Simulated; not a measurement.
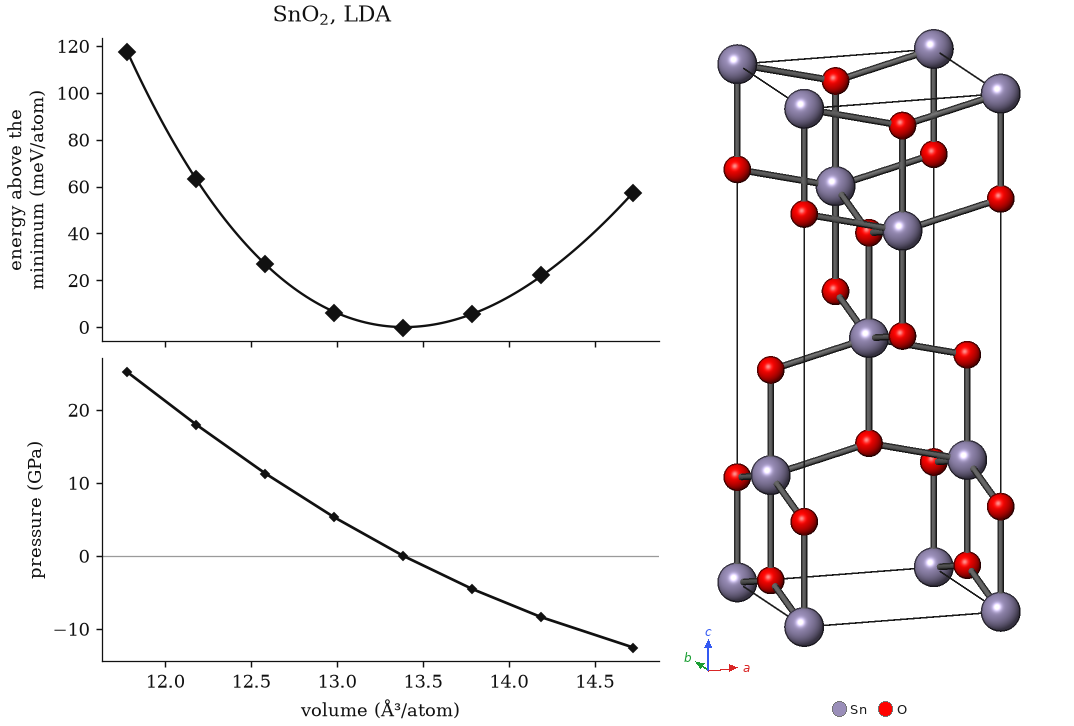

The plot gives the computed energy above the minimum and pressure against volume for SnO₂, space group I4_1/amd (No. 141). The conventional cell is drawn beside the plot.

Cell as given: a = 5.814 Å, b = 5.814 Å, c = 5.814 Å, α = 140.05°, β = 140.05°, γ = 57.78°; 6 atoms.

Method: third-order Birch-Murnaghan fit to density functional energies at scaled volumes of the given relaxed cell, shape and atoms relaxed at each volume (as far as symmetry leaves them free); energies count from the fitted minimum; plane waves with PAW datasets, Γ-centred k mesh. Level: LDA, no spin polarisation.

- wave cutoff: 420 eV
- k mesh: 10×10×10
- occupations: Gaussian
- smearing width: 0.02 eV

> Give the fitted equation-of-state parameters.

A third-order Birch–Murnaghan fit gives V0 = 13.39 Å³/atom, B0 = 160 GPa and B′ = 3.5.

> What does the pressure do across the range?

It falls from 25.16 GPa at volume 11.780 Å³/atom to −12.56 GPa at 14.725 Å³/atom, and changes sign near 13.39 Å³/atom.

Wall-clock times with 6 atoms in the input, where recorded: LDA fixed-volume relaxation (7 runs), 2.2 to 3.3 min each on one thread of Intel Xeon at 2.5 GHz (Skylake/Cascade Lake); LDA cell relaxation, 4.2 min on one thread of AMD EPYC (Zen 3). This isn't a like-for-like benchmark. The hosts were shared with other jobs. The program was a development build.
